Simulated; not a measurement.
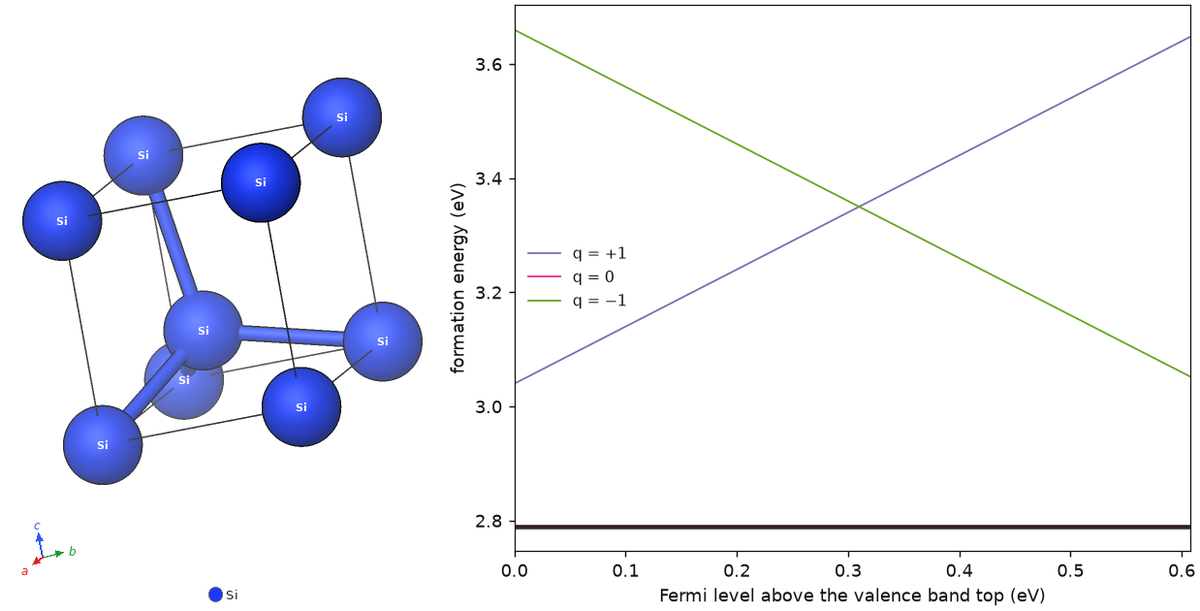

The figure shows the formation energy of each charge state against the Fermi level for substitution (removed Si, added Hf) in Si. The thick line follows the lowest charge state; the axis spans the host's computed gap. The cell is drawn beside the plot.

Structure:
```
CELL_PARAMETERS angstrom
0.00000 2.73500 2.73500
2.73500 0.00000 2.73500
2.73500 2.73500 0.00000
ATOMIC_POSITIONS crystal
Si 0.25000 0.25000 0.25000
Si 0.00000 0.00000 0.00000
```

Calculation: charge states of a point defect in a periodic supercell, each relaxed, energies over the elements' standard states with the Fermi level at the host's valence band top, point-charge and potential alignment terms added, no band filling term, levels over that top; plane waves with PAW datasets; energies extrapolated to zero smearing. Level: PBE, allowed.

| setting | value |
| --- | --- |
| host atoms in supercell | 8 |
| wave cutoff | 420 eV |
| k mesh | 3×3×3 |
| occupations | Gaussian |
| smearing width | 0.01 eV |
| k shift | (0, 0, 0) (mesh steps) |
| start displacement | 0 Å |
| defect kind | substitution |
| removed element | Si |
| added element | Hf |
| defect place | (0.25, 0.25, 0.25) (fraction of the host cell vector) |
| host gap | 0.608 eV |
| static dielectric xx yy zz | (12.98, 12.98, 12.98) |

Where do the charge transition levels lie?

Of the charges run, 0 is the lowest at every Fermi level in the gap, so no transition level between them lies inside it.

Which charge is stable in p-type, intrinsic and n-type conditions?

Of the charges run, the lowest is 0 at the valence band top, 0 at mid-gap and 0 at the conduction band bottom, 0.61 eV higher.

What is the formation energy at mid-gap?

With the Fermi level at mid-gap the formation energy is 2.8 eV against the elements' standard states.

Note: charged cell in a neutralising background; coarse k mesh; fractional moment from partly filled bands; narrow smearing for a metal; potential alignment in doubt; small supercell; symmetry that the supercell leaves at the site kept.

Wall time of the runs with 8 atoms in the input: PBE single point, 0.58 s; PBE relaxation (3 runs), 3.4 to 6.4 s each. They ran on 4 threads of Intel Xeon 6975P-C (Granite Rapids). Launch command: `dft run input.yaml --threads 4 --pin off --max-ram 10240MiB --backend cpu --events-out ev --progress --plain --runs-dir out`. This isn't a like-for-like benchmark. The machines were shared, and the program was a development build.
